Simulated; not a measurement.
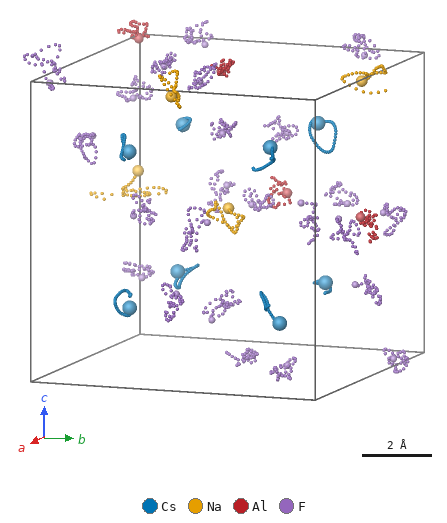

Molecular dynamics of a 40-atom cell of Cs2NaAlF6, 540 fs long. It starts from the last geometry of an earlier run, with fresh velocities. Dots mark each atom's position at evenly spaced times, in the colour of its element; spheres stand at the starting positions. Seen slightly off an axis in the simulation cell.

All numbers below come from an electronic-structure code, DFT r2SCAN, scalar-relativistic, plane waves, PAW. Run with plane-wave cutoff 500 eV; k-point mesh 1 × 1 × 1; Fermi-Dirac smearing 0.05 eV; low-accuracy preset; Nosé-Hoover thermostat (NVT); set temperature 1170 K; time step 2 fs; thermostat time 50.0 fs.

> How do the atoms move?

Root-mean-square distances from the starting positions over the second half, with the common drift of all atoms taken out: Na 0.72 Å, Cs 0.57 Å, F 0.55 Å, Al 0.41 Å. Against the typical shortest distance between atoms in the first frame, about 1.9 Å these are large excursions, but over 540 fs one can't yet tell strong vibration from the start of diffusion. 1 of the 40 free atoms end more than three quarters of that spacing from the start. The conserved quantity stays between −0.037 and 0.29 meV per atom of its start. A straight-line fit has a slope that amounts to −0.0067 meV per atom over 540 fs (under 0.1 % of the mean kinetic energy), its mean offset in the second half is under 0.1 %, and the ripple about the line is 0.3 % of the kinetic energy's fluctuation. With a drift under 2 % and a ripple under 7 %, the integration is accurate.

Limits of the set-up: the program's low-accuracy preset was used.

The r2SCAN dynamics run behind this (40 atoms in its input) took 23 min of wall time on 4 threads of Intel Xeon Platinum 8488C (Sapphire Rapids), with a peak memory of 1.5 GiB. Command: `dft run input.yaml --threads 4 --pin off --max-ram 10240MiB --backend cpu --events-out ev --progress --plain --runs-dir out`. The host was shared, and the program was a development build.
